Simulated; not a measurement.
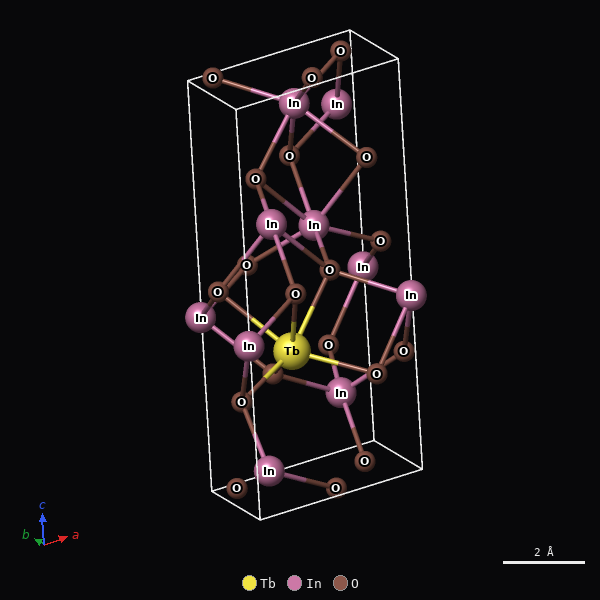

This ball-and-stick model is shown slightly off an axis. Lines trace the edges of the supercell. The host is In$_{2}$O$_{3}$, in a cell of 20 sites, and the cell is neutral.

Question: What kind of defect was put in?

Answer: Terbium on an indium site (a substitutional impurity). It is bonded to six O at about 2.2 to 2.4 Å.

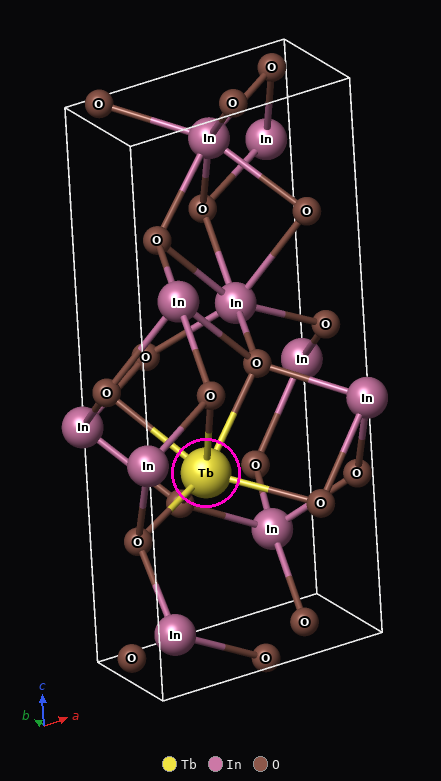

The same cell with a ring at the defect's site.

The atoms were relaxed in the host's cell with the program, DFT PBE+U, scalar-relativistic, plane waves, PAW.

Time and hardware: a run of the PBE+U relaxation behind this took 3 min (wall time) on 8 threads of Arm Neoverse V1. Shared machine; development build.
